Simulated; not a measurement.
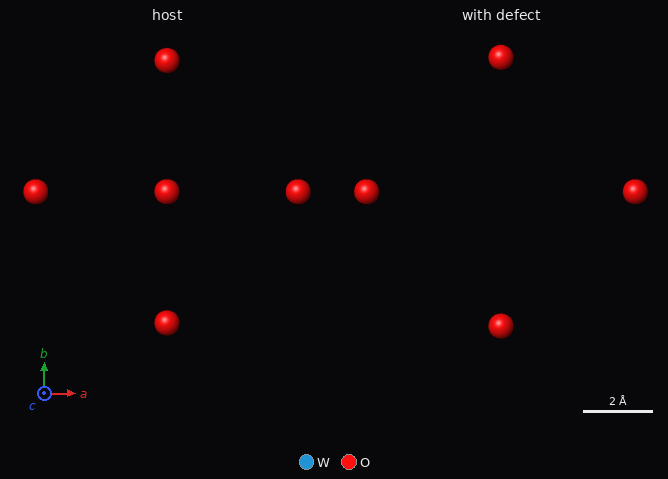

Left: perfect WO3. Right: the same region with one point defect, after relaxing the atoms in a supercell of 64 sites. The picture is a ball-and-stick view of the atoms within 5.4 Å of one point, in a slice 3.4 Å thick across the line of sight, seen along the c axis.

All numbers below come from DFT PBE, scalar-relativistic, plane waves, PAW. (plane-wave cutoff 420 eV; k-point mesh 1 × 1 × 1; occupations gaussian; smearing width 0.01 eV; no spin polarisation) The cell is small and the k-mesh coarse, so the numbers are rough. The axes drawn are those of the host's conventional cell.

Which defect is it?

An oxygen atom is taken out (a vacancy).

The charge state of the cell is 0.

How does the lattice respond?

Around the empty O site the host had 2 W at 1.91 Å; after relaxation the nearest atoms are 2 W at 2.07 Å. Of the host's atoms, an oxygen atom moves furthest from its site, by 0.24 Å. Relaxing the atoms from the host's sites lowers the energy by 2.92 eV. At a tolerance of 0.02 Å the relaxed supercell has space group I4/mmm.

Wall times, where recorded: PBE single point (64 atoms), 12 s; PBE relaxation (63 atoms), 2.7 min. They ran on 4 threads of Arm Neoverse N1. The times give a sense of scale, and aren't a controlled comparison. The machines were shared, and the program was a development build.
